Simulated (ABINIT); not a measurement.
ZnCdSe₂: band-structure run

- system: ZnCdSe₂ (P-4m2, 4 atoms in the cell)
- method: Kohn-Sham DFT of a periodic cell, r2SCAN, JTH PAW PBE v2.0 (ABINIT 10.8.3)

The structure derives from a Materials Project entry. The run did not end well.

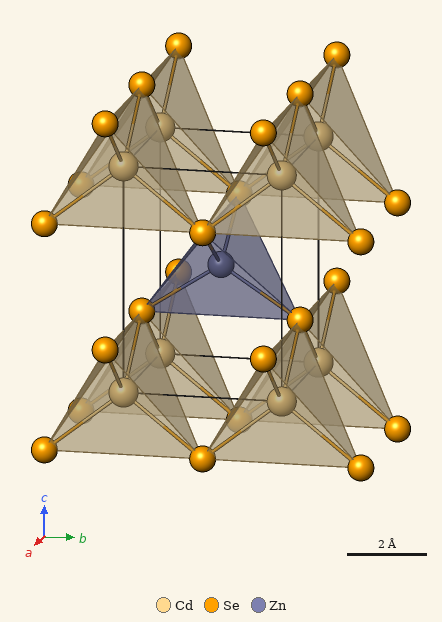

Fig. 1: The input geometry (polyhedral view of the cell of the calculation, seen slightly off an axis; polyhedra are completed across the faces of the cell). An atom can appear more than once, as a periodic image.

### The input
```
ndtset 2

pp_dirpath "./"
pseudos "Cd.GGA_PBE-JTH.xml, Se.GGA_PBE-JTH.xml, Zn.GGA_PBE-JTH.xml"

acell 3*1.0
rprim
     7.8432180647     0.0000000000     0.0000000000
     0.0000000000     7.8432180647     0.0000000000
     0.0000000000     0.0000000000    11.2664948285
ntypat 3
znucl 48 34 30
natom 4
typat 1 2 2 3
xcart
     0.0000000000     0.0000000000     0.0000000000
     3.9216090324     0.0000000000     3.0861474436
     0.0000000000     3.9216090324     8.1803473849
     3.9216090324     3.9216090324     5.6332474143

ecut 26.0
pawecutdg 48.0

ixc -497498
usekden 1
pawxcdev 0

occopt 3
tsmear 0.00183747

nstep 100

iomode 3
prtwf 0
prteig 0
prtebands 0
enunit 1
prtden1 1
prtkden1 1
prtvha1 1
prtvclmb1 1
prtpot1 1

kptopt1 1
ngkpt1 7 7 5
nshiftk1 1
shiftk1 0.0 0.0 0.0
nband1 22
tolvrs1 1.0e-7

iscf2 -2
getden2 1
getkden2 1
nband2 28
nbdbuf2 4
tolwfr2 1.0e-11
kptopt2 -7
ndivsm2 6
prteig2 1
kptbounds2
     0.0000000000     0.0000000000     0.0000000000
     0.0000000000     0.5000000000     0.0000000000
     0.5000000000     0.5000000000     0.0000000000
     0.0000000000     0.0000000000     0.0000000000
     0.0000000000     0.0000000000     0.5000000000
     0.0000000000     0.5000000000     0.5000000000
     0.5000000000     0.5000000000     0.5000000000
     0.0000000000     0.0000000000     0.5000000000
```

Run on 1 thread of Arm Neoverse V1, 24 GiB of memory available, shared host.

Command:
```bash
abinit run.abi > log 2>&1
```

### Output
```
.Version 10.8.3 of ABINIT
 DATASET    1 : space group P-4 m 2 (#115); Bravais tP (primitive tetrag.)
================================================================================
 Values of the parameters that define the memory need for DATASET  1.
     intxc =       0    ionmov =       0      iscf =      17    lmnmax =      18
     lnmax =       6     mgfft =      54  mpssoang =       3    mqgrid =    3514
     natom =       4  nloc_mem =       2    nspden =       1   nspinor =       1
    nsppol =       1      nsym =       8    n1xccc =       1    ntypat =       3
    occopt =       3   xclevel =       2
       mpw =        4408          nfft =       86400          nkpt =          30
 PAW method is used; the additional fine FFT grid is defined by:
   mgfftf=        72    nfftf =    180000
================================================================================
================================================================================

 DATASET    2 : space group P-4 m 2 (#115); Bravais tP (primitive tetrag.)
================================================================================
 Values of the parameters that define the memory need for DATASET  2.
     intxc =       0    ionmov =       0      iscf =      -2    lmnmax =      18
     lnmax =       6     mgfft =      54  mpssoang =       3    mqgrid =    3514
     natom =       4  nloc_mem =       2    nspden =       1   nspinor =       1
    nsppol =       1      nsym =       8    n1xccc =       1    ntypat =       3
    occopt =       3   xclevel =       2
       mpw =        4416          nfft =       86400          nkpt =          67
 PAW method is used; the additional fine FFT grid is defined by:
   mgfftf=        72    nfftf =    180000
================================================================================
================================================================================

--------------------------------------------------------------------------------
------------- Echo of variables that govern the present computation ------------
--------------------------------------------------------------------------------
 -outvars: echo values of preprocessed input variables --------
            acell      1.0000000000E+00  1.0000000000E+00  1.0000000000E+00 Bohr
              amu      1.12411000E+02  7.89600000E+01  6.53900000E+01
             ecut      2.60000000E+01 Hartree
           enunit           1
           getden1          0
           getden2          1
          getkden1          0
          getkden2          1
             iscf1         17
             iscf2         -2
                       outvar_i_n : Printing only first  50 k-points.
              ixc     -497498
           jdtset        1    2
                       outvar_i_n : Printing only first  50 k-points.
           kptopt1          1
           kptopt2         -7
         kptrlatt        7    0    0      0    7    0      0    0    5
          kptrlen1     5.49025265E+01
          kptrlen2     3.00000000E+01
            natom           4
            nband1         22
            nband2         28
           nbdbuf1          0
           nbdbuf2          4
           ndtset           2
           ndivsm1          0
           ndivsm2          6
            ngfft          40      40      54
          ngfftdg          50      50      72
             nkpt1         30
             nkpt2         67
            nstep         100
             nsym           8
           ntypat           3
           occopt           3
        pawecutdg      4.80000000E+01 Hartree
         pawxcdev           0
        prtebands           0
           prteig1          0
           prteig2          1
          prtkden           1
           prtpot1          1
           prtpot2          0
         prtvclmb1          1
         prtvclmb2          0
           prtvha1          1
           prtvha2          0
            prtwf           0
            rprim      7.8432180647E+00  0.0000000000E+00  0.0000000000E+00
                       0.0000000000E+00  7.8432180647E+00  0.0000000000E+00
                       0.0000000000E+00  0.0000000000E+00  1.1266494829E+01
           shiftk1     0.00000000E+00  0.00000000E+00  0.00000000E+00
           shiftk2     5.00000000E-01  5.00000000E-01  5.00000000E-01
          spgroup         115
           tolvrs1     1.00000000E-07
           tolvrs2     0.00000000E+00
           tolwfr1     0.00000000E+00
           tolwfr2     1.00000000E-11
           tsmear      1.83747000E-03 Hartree
            typat      1  2  2  3
          usekden           1
           useylm           1
                       outvars : Printing only first  50 k-points.
           xangst      0.0000000000E+00  0.0000000000E+00  0.0000000000E+00
                       2.0752261286E+00  0.0000000000E+00  1.6331188955E+00
                       0.0000000000E+00  2.0752261286E+00  4.3288534104E+00
                       2.0752261286E+00  2.0752261286E+00  2.9809861530E+00
            xcart      0.0000000000E+00  0.0000000000E+00  0.0000000000E+00
                       3.9216090324E+00  0.0000000000E+00  3.0861474436E+00
                       0.0000000000E+00  3.9216090324E+00  8.1803473849E+00
                       3.9216090324E+00  3.9216090324E+00  5.6332474143E+00
             xred      0.0000000000E+00  0.0000000000E+00  0.0000000000E+00
                       5.0000000000E-01  0.0000000000E+00  2.7392259000E-01
                       0.0000000000E+00  5.0000000000E-01  7.2607741000E-01
                       5.0000000000E-01  5.0000000000E-01  5.0000000000E-01
            znucl       48.00000   34.00000   30.00000

================================================================================

 chkinp: Checking input parameters for consistency, jdtset=   1.

 chkinp: Checking input parameters for consistency, jdtset=   2.

================================================================================
== DATASET  1 ==================================================================

--- !DatasetInfo
iteration_state: {dtset: 1, }
dimensions: {natom: 4, nkpt: 30, mband: 22, nsppol: 1, nspinor: 1, nspden: 1, mpw: 4408, }
cutoff_energies: {ecut:  26.0, pawecutdg:  48.0, }
electrons: {nelect:   3.60000000E+01, charge:   0.00000000E+00, occopt:   3.00000000E+00, tsmear:   1.83747000E-03, }
meta: {optdriver: 0, ionmov: 0, optcell: 0, iscf: 17, paral_kgb: 0, }
...

 Real(R)+Recip(G) space primitive vectors, cartesian coordinates (Bohr,Bohr^-1):
 R(1)=  7.8432181  0.0000000  0.0000000  G(1)=  0.1274987  0.0000000  0.0000000
 R(2)=  0.0000000  7.8432181  0.0000000  G(2)=  0.0000000  0.1274987  0.0000000
 R(3)=  0.0000000  0.0000000 11.2664948  G(3)=  0.0000000  0.0000000  0.0887588
 Unit cell volume ucvol=  6.9307048E+02 bohr^3
 Angles (23,13,12)=  9.00000000E+01  9.00000000E+01  9.00000000E+01 degrees

 Coarse grid specifications (used for wave-functions):

 getcut: wavevector=  0.0000  0.0000  0.0000  ngfft=  40  40  54
         ecut(hartree)=     26.000   => boxcut(ratio)=   2.08811

 Fine grid specifications (used for densities):

 getcut: wavevector=  0.0000  0.0000  0.0000  ngfft=  50  50  72
         ecut(hartree)=     48.000   => boxcut(ratio)=   2.04404

--- Pseudopotential description ------------------------------------------------
- pspini: atom type   1  psp file is ./Cd.GGA_PBE-JTH.xml
 Pseudopotential format is: paw10
 basis_size (lnmax)=  6 (lmn_size= 18), orbitals=   0   0   1   1   2   2
 Spheres core radius: rc_sph= 2.50233826
 Shapefunction is BESSEL type: shapef(r,l)=aa(1,l)*jl(q(1,l)*r)+aa(2,l)*jl(q(2,l)*r)
 Radius for shape functions =  2.31074885
 Compensation charge density is not taken into account in XC energy/potential

- pspini: atom type   2  psp file is ./Se.GGA_PBE-JTH.xml
 Pseudopotential format is: paw10
 basis_size (lnmax)=  4 (lmn_size=  8), orbitals=   0   0   1   1
 Spheres core radius: rc_sph= 2.21132333
 Shapefunction is BESSEL type: shapef(r,l)=aa(1,l)*jl(q(1,l)*r)+aa(2,l)*jl(q(2,l)*r)
 Radius for shape functions =  2.00656599
 Compensation charge density is not taken into account in XC energy/potential

- pspini: atom type   3  psp file is ./Zn.GGA_PBE-JTH.xml
 Pseudopotential format is: paw10
 basis_size (lnmax)=  6 (lmn_size= 18), orbitals=   0   0   1   1   2   2
 Spheres core radius: rc_sph= 2.30769763
 Shapefunction is SIN type: shapef(r)=[sin(pi*r/rshp)/(pi*r/rshp)]**2
 Radius for shape functions =  1.80965103
 Compensation charge density is not taken into account in XC energy/potential

   3.47288129E+03                                ecore*ucvol(ha*bohr**3)
--------------------------------------------------------------------------------

================================================================================

--- !BeginCycle
iteration_state: {dtset: 1, }
solver: {iscf: 17, nstep: 100, nline: 4, wfoptalg: 10, }
tolerances: {tolvrs: 1.00E-07, }
...

     iter   Etot(hartree)      deltaE(h)  residm     nres2
 ETOT  1  -84.994152606755    -8.499E+01 2.256E+00 7.433E+00
 ETOT  2  -85.443964986586    -4.498E-01 1.522E-01 6.769E+00
 ETOT  3  -85.416251629886     2.771E-02 2.501E-02 1.637E+00
 ETOT  4  -85.411848850273     4.403E-03 3.071E-02 1.160E-01
 ETOT  5  -85.412355057302    -5.062E-04 1.028E-02 2.604E-02
 ETOT  6  -85.412905627763    -5.506E-04 8.202E-03 1.294E-02
 ETOT  7  -85.413338036528    -4.324E-04 1.720E-03 6.598E-03
 ETOT  8  -85.413861105161    -5.231E-04 2.265E-03 9.993E-03
 ETOT  9  -85.414128232686    -2.671E-04 1.980E-03 3.061E-02
 ETOT 10  -85.414325922654    -1.977E-04 3.119E-03 1.360E-02
 ETOT 11  -85.414466874766    -1.410E-04 1.130E-03 5.175E-03
 ETOT 12  -85.414540697499    -7.382E-05 2.910E-03 4.383E-03
 ETOT 13  -85.414524446097     1.625E-05 1.907E-03 2.331E-02
 ETOT 14  -85.414583284672    -5.884E-05 2.063E-03 1.014E-02
 ETOT 15  -85.414609733030    -2.645E-05 8.612E-04 9.165E-03
 ETOT 16  -85.414643182631    -3.345E-05 5.626E-04 9.559E-05
 ETOT 17  -85.414649071330    -5.889E-06 5.152E-04 1.360E-04
 ETOT 18  -85.414652505944    -3.435E-06 3.811E-04 1.013E-04
 ETOT 19  -85.414658071956    -5.566E-06 3.534E-04 2.939E-05
 ETOT 20  -85.414660492105    -2.420E-06 2.287E-04 5.350E-05
 ETOT 21  -85.414661393395    -9.013E-07 2.653E-04 1.181E-05
 ETOT 22  -85.414662057732    -6.643E-07 1.493E-04 2.482E-05
 ETOT 23  -85.414662322466    -2.647E-07 2.006E-04 5.484E-06
 ETOT 24  -85.414662618339    -2.959E-07 1.063E-04 1.055E-05
 ETOT 25  -85.414662798912    -1.806E-07 1.571E-04 4.195E-06
 ETOT 26  -85.414662928956    -1.300E-07 8.547E-05 5.748E-06
 ETOT 27  -85.414663013535    -8.458E-08 1.304E-04 2.813E-06
 ETOT 28  -85.414663062714    -4.918E-08 7.261E-05 1.020E-06
 ETOT 29  -85.414663109611    -4.690E-08 1.132E-04 6.626E-08

 At SCF step   29       nres2   =  6.63E-08 < tolvrs=  1.00E-07 =>converged.

Result for kinetic energy density :

--------------------------------------------------------------------------------
 Total kinetic energy density [Ha/Bohr^3]
)     Maximum=    9.1140E-01  at reduced coord.    0.0000    0.9600    0.9444
)     Minimum=    7.2001E-04  at reduced coord.    0.0000    0.5000    0.2500
   Integrated=    2.6233E+01
--------------------------------------------------------------------------------

 Cartesian components of stress tensor (hartree/bohr^3)
  sigma(1 1)=  5.51989986E-06  sigma(3 2)=  0.00000000E+00
  sigma(2 2)=  5.51989986E-06  sigma(3 1)=  0.00000000E+00
  sigma(3 3)=  4.66834418E-06  sigma(2 1)=  0.00000000E+00

--- !ResultsGS
iteration_state: {dtset: 1, }
comment   : Summary of ground state results
lattice_vectors:
- [  7.8432181,   0.0000000,   0.0000000, ]
- [  0.0000000,   7.8432181,   0.0000000, ]
- [  0.0000000,   0.0000000,  11.2664948, ]
lattice_lengths: [   7.84322,    7.84322,   11.26649, ]
lattice_angles: [ 90.000,  90.000,  90.000, ] # degrees, (23, 13, 12)
lattice_volume:   6.9307048E+02
convergence: {deltae: -4.690E-08, res2:  6.626E-08, residm:  1.132E-04, diffor: null, }
etotal    :  -8.54146631E+01
entropy   :   0.00000000E+00
fermie    :   8.49263182E-02
cartesian_stress_tensor: # hartree/bohr^3
- [  5.51989986E-06,   0.00000000E+00,   0.00000000E+00, ]
- [  0.00000000E+00,   5.51989986E-06,   0.00000000E+00, ]
- [  0.00000000E+00,   0.00000000E+00,   4.66834418E-06, ]
pressure_GPa:  -1.5405E-01
xred      :
- [  0.0000E+00,   0.0000E+00,   0.0000E+00, Cd]
- [  5.0000E-01,   0.0000E+00,   2.7392E-01, Se]
- [  0.0000E+00,   5.0000E-01,   7.2608E-01, Se]
- [  5.0000E-01,   5.0000E-01,   5.0000E-01, Zn]
cartesian_forces: # hartree/bohr
- [ -0.00000000E+00,  -0.00000000E+00,   5.37740606E-29, ]
- [ -0.00000000E+00,  -0.00000000E+00,  -7.99683406E-05, ]
- [ -0.00000000E+00,  -0.00000000E+00,   7.99683406E-05, ]
- [ -0.00000000E+00,  -0.00000000E+00,  -2.15096242E-28, ]
force_length_stats: {min:   5.37740606E-29, max:   7.99683406E-05, mean:   3.99841703E-05, }
...

 Integrated electronic density in atomic spheres:
 ------------------------------------------------
 Atom  Sphere_radius  Integrated_density
    1        2.50234         10.43832439
    2        2.21132          4.00472545
    3        2.21132          4.00472545
    4        2.30770         10.69627070

================================================================================

 ----iterations are completed or convergence reached----

 Mean square residual over all n,k,spin=   45.262E-08; max=  11.322E-05
 reduced coordinates (array xred) for    4 atoms
       0.000000000000      0.000000000000      0.000000000000
       0.500000000000      0.000000000000      0.273922589996
       0.000000000000      0.500000000000      0.726077410004
       0.500000000000      0.500000000000      0.500000000000
 rms dE/dt=  3.6782E-04; max dE/dt=  9.0096E-04; dE/dt below (all hartree)
    1       0.000000000000      0.000000000000      0.000000000000
    2       0.000000000000      0.000000000000      0.000900962895
    3       0.000000000000      0.000000000000     -0.000900962895
    4       0.000000000000      0.000000000000      0.000000000000

 cartesian coordinates (angstrom) at end:
    1      0.00000000000000     0.00000000000000     0.00000000000000
    2      2.07522612858313     0.00000000000000     1.63311889553175
    3      0.00000000000000     2.07522612858313     4.32885341042229
    4      2.07522612858313     2.07522612858313     2.98098615297702

 cartesian forces (hartree/bohr) at end:
    1     -0.00000000000000    -0.00000000000000     0.00000000000000
    2     -0.00000000000000    -0.00000000000000    -0.00007996834057
    3     -0.00000000000000    -0.00000000000000     0.00007996834057
    4     -0.00000000000000    -0.00000000000000    -0.00000000000000
 frms,max,avg= 3.2646938E-05 7.9968341E-05   0.000E+00  0.000E+00  0.000E+00 h/b

 cartesian forces (eV/Angstrom) at end:
    1     -0.00000000000000    -0.00000000000000     0.00000000000000
    2     -0.00000000000000    -0.00000000000000    -0.00411213740738
    3     -0.00000000000000    -0.00000000000000     0.00411213740738
    4     -0.00000000000000    -0.00000000000000    -0.00000000000000
 frms,max,avg= 1.6787731E-03 4.1121374E-03   0.000E+00  0.000E+00  0.000E+00 e/A
 length scales=  1.000000000000  1.000000000000  1.000000000000 bohr
              =  0.529177210544  0.529177210544  0.529177210544 angstroms
 Fermi (or HOMO) energy (eV) =   2.31096   Average Vxc (eV)=  -9.40045
 Eigenvalues (   eV  ) for nkpt=  30  k points:
 kpt#   1, nband= 22, wtk=  0.00408, kpt=  0.0000  0.0000  0.0000 (reduced coord)
 -11.69181  -10.89588   -6.45382   -6.45382   -6.32254   -6.28223   -6.16512   -4.87877
  -4.87877   -4.77225   -4.65220   -4.59712   -2.82683   -0.43190   -0.43190    1.48060
   1.63879    1.63879    2.91999    5.14342    5.61235    8.03676
 prteigrs : prtvol=0 or 1, do not print more k-points.

--- !EnergyTerms
iteration_state     : {dtset: 1, }
comment             : Components of total free energy in Hartree
kinetic             :  2.62328414343512E+01
hartree             :  3.76189149878660E+01
xc                  : -1.66368617459880E+01
Ewald energy        : -8.42452680123825E+01
psp_core            :  5.01086309266257E+00
local_psp           : -1.22277678041592E+02
PAW spherical_terms :  6.88825634395477E+01
internal            : -8.54146248455354E+01
'-kT*entropy'       : -2.18202778310877E-09
total_energy        : -8.54146248477175E+01
total_energy_eV     : -2.32425034778681E+03
...

--- !EnergyTermsDC
iteration_state     : {dtset: 1, }
comment             : '"Double-counting" decomposition of free energy'
band_energy         : -5.97764203185857E+00
Ewald energy        : -8.42452680123825E+01
psp_core            :  5.01086309266257E+00
xc_dc               : -4.09414667245998E+01
PAW spherical_terms :  4.07388505687497E+01
internal            : -8.54146631074286E+01
'-kT*entropy'       : -2.18202778310877E-09
total_energy_dc     : -8.54146631096106E+01
total_energy_dc_eV  : -2.32425138894596E+03
...

--- !EnergyTermsWithPAWCore
iteration_state     : {dtset: 1, }
comment             : 'Components of total free energy, including PAW core contributions'
Total energy        : -1.22524549949952E+04
Total energy DC     : -1.22524550332571E+04
Total energy (eV)   : -3.33406285330313E+05
Total energy DC (eV): -3.33406286371472E+05
...

 Cartesian components of stress tensor (hartree/bohr^3)
  sigma(1 1)=  5.51989986E-06  sigma(3 2)=  0.00000000E+00
  sigma(2 2)=  5.51989986E-06  sigma(3 1)=  0.00000000E+00
  sigma(3 3)=  4.66834418E-06  sigma(2 1)=  0.00000000E+00

-Cartesian components of stress tensor (GPa)         [Pressure= -1.5405E-01 GPa]
- sigma(1 1)=  1.62401061E-01  sigma(3 2)=  0.00000000E+00
- sigma(2 2)=  1.62401061E-01  sigma(3 1)=  0.00000000E+00
- sigma(3 3)=  1.37347428E-01  sigma(2 1)=  0.00000000E+00

================================================================================
== DATASET  2 ==================================================================

--- !DatasetInfo
iteration_state: {dtset: 2, }
dimensions: {natom: 4, nkpt: 67, mband: 28, nsppol: 1, nspinor: 1, nspden: 1, mpw: 4416, }
cutoff_energies: {ecut:  26.0, pawecutdg:  48.0, }
electrons: {nelect:   3.60000000E+01, charge:   0.00000000E+00, occopt:   3.00000000E+00, tsmear:   1.83747000E-03, }
meta: {optdriver: 0, ionmov: 0, optcell: 0, iscf: -2, paral_kgb: 0, }
...

 mkfilename : getden/=0, take file _DEN from output of DATASET   1.

 mkfilename : getkden/=0, take file _KDEN from output of DATASET   1.

 Real(R)+Recip(G) space primitive vectors, cartesian coordinates (Bohr,Bohr^-1):
 R(1)=  7.8432181  0.0000000  0.0000000  G(1)=  0.1274987  0.0000000  0.0000000
 R(2)=  0.0000000  7.8432181  0.0000000  G(2)=  0.0000000  0.1274987  0.0000000
 R(3)=  0.0000000  0.0000000 11.2664948  G(3)=  0.0000000  0.0000000  0.0887588
 Unit cell volume ucvol=  6.9307048E+02 bohr^3
 Angles (23,13,12)=  9.00000000E+01  9.00000000E+01  9.00000000E+01 degrees

 Coarse grid specifications (used for wave-functions):

 getcut: wavevector=  0.0000  0.0000  0.0000  ngfft=  40  40  54
         ecut(hartree)=     26.000   => boxcut(ratio)=   2.08811

 Fine grid specifications (used for densities):

 getcut: wavevector=  0.0000  0.0000  0.0000  ngfft=  50  50  72
         ecut(hartree)=     48.000   => boxcut(ratio)=   2.04404
--------------------------------------------------------------------------------

================================================================================
```

### What the run reported

| quantity | value |
| --- | --- |
| outcome | stopped at the time limit |
| space group (tolerance 0.01 Å) | P-4m2 (115) |
| electrons treated | 36 |
| free energy | −2324.2514 eV |
| Fermi energy | 2.311 eV |
| gap on the k-point mesh | 1.28 eV |
| pressure | −0.15 GPa |
| largest force (length of the vector) | 0.004 eV/Å |
| wall time | 55 min |
| peak memory | 0.29 GiB |

### What went wrong

The run was cut off by its time limit, so the output is incomplete.
